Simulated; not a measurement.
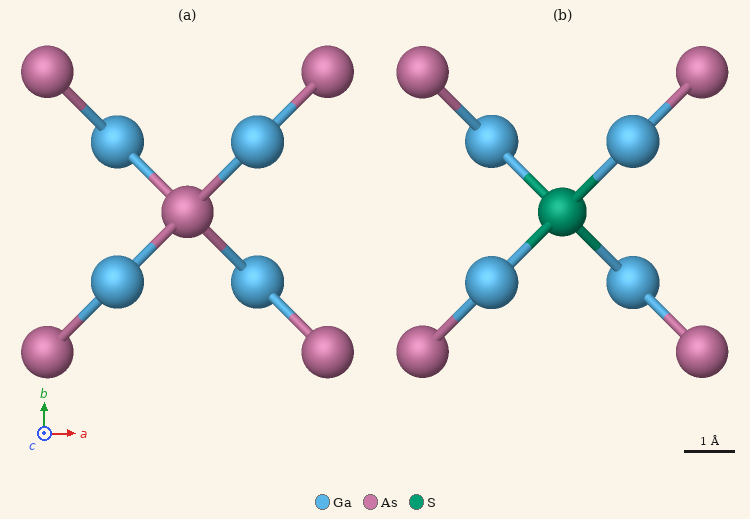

Left: perfect GaAs. Right: the same region with one point defect, after relaxing the atoms in a supercell of 32 sites. Style: ball-and-stick. Shown: the atoms within 4.6 Å of one point, in a slice 4.2 Å thick across the line of sight, along the c axis.

Theory: DFT PBEsol, scalar-relativistic, plane waves, PAW. Settings: plane-wave cutoff 420 eV; k-point mesh 3 × 3 × 3; occupations gaussian; smearing width 0.02 eV; no spin polarisation. The cell is small and the k-mesh coarse, so the numbers are rough. A uniform background neutralises the charged cell. The axes drawn are those of the host's conventional cell.

### Which defect is it?

An arsenic atom is replaced by sulfur.

The charge state of the cell is +1.

### How does the lattice respond?

In the host the As atom has 4 Ga at 2.45 Å; the S atom ends with 4 Ga at 2.47 Å.

Wall-clock times with 32 atoms in the input, where recorded: PBEsol single point, 33 s; PBEsol relaxation, 7.9 min. They ran on 4 threads of Arm Neoverse V2. This isn't a like-for-like benchmark. The machines were shared with other jobs. The program was a development build.
